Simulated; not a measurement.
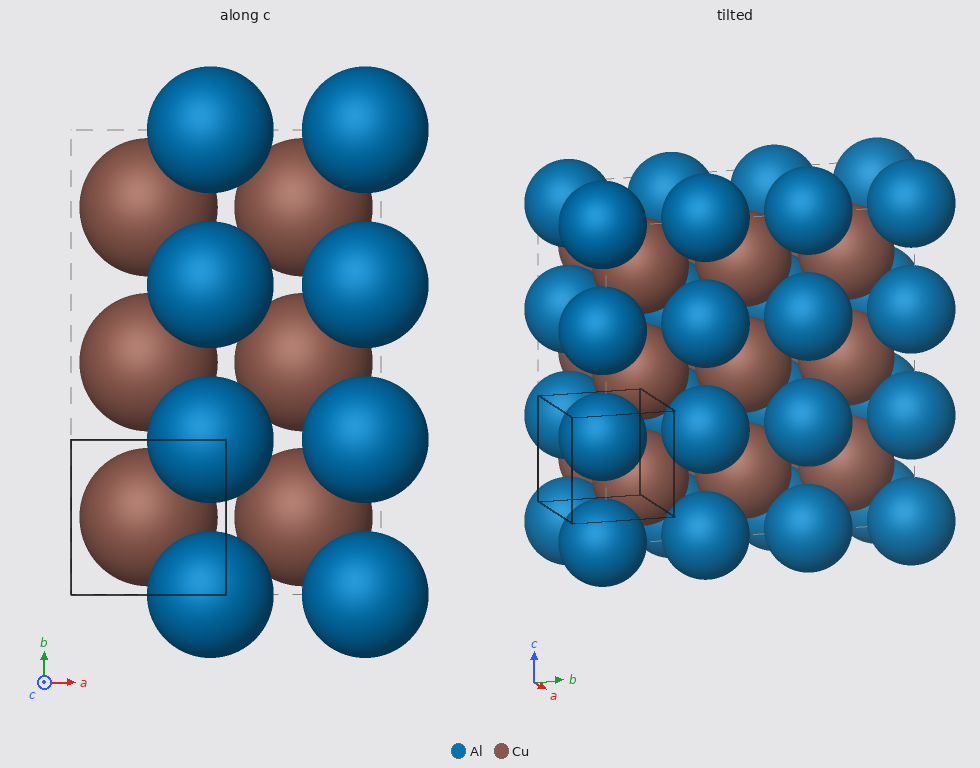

A space-filling rendering, viewed along the c axis and slightly off an axis. Solid lines give the simulation cell, repeated here 2×3×3 times.

Input used:
```yaml
crystal:
  lattice:
    - [2.9568445749, 0.0, 0.0]
    - [0.0, 2.9568445749, 0.0]
    - [0.0, 0.0, 2.9568445749]
  atoms:
    - { symbol: Al, position: [-0.1014595094, 0.0, 0.0] }
    - { symbol: Cu, position: [0.5, 0.5, 0.5] }
basis:
  ecutwfc: 500
kpoints:
  mp_grid: { grid: [20, 20, 20] }
hamiltonian:
  xc: r2scan
scf:
  occupations: { method: gaussian, width: 0.15 }
output:
  forces: true
  stress: true
  eigenvalues: true
```
Run as:
```sh
dft run input.yaml --threads 2 --pin off --max-ram 5120MiB --backend cpu --events-out ev --progress --plain --runs-dir out
```

Results below were computed with DFT r2SCAN, scalar-relativistic, plane waves, PAW; the settings were an energy cutoff of 500 eV, k-grid 20×20×20, Gaussian smearing of 0.15 eV, no spin polarisation.

Question: Is it conducting or gapped at this level?

Answer: No gap: in this calculation bands cross the Fermi level.

Question: How far is the cell from zero pressure?

Answer: The computed pressure is 4.7 GPa (compressed: it would expand). The stress isn't hydrostatic: its largest component is 6.1 GPa in size.

The initial geometry was a structure listed in the Materials Project. The cell was then strained or its atoms displaced on purpose. The program was used for an electronic-structure calculation on it.

At this level of theory the run's own cell isn't at rest (compressed, at 5 GPa and forces up to 1.4 eV/Å), so its distances can differ from those at equilibrium, the more so the softer the solid.

Timing: the r2SCAN single point behind this (2 atoms in its input) took 31 s of wall time on 2 threads of Arm Neoverse V1, with a peak memory of 0.71 GiB. The host was shared with other jobs. The program was a development build.
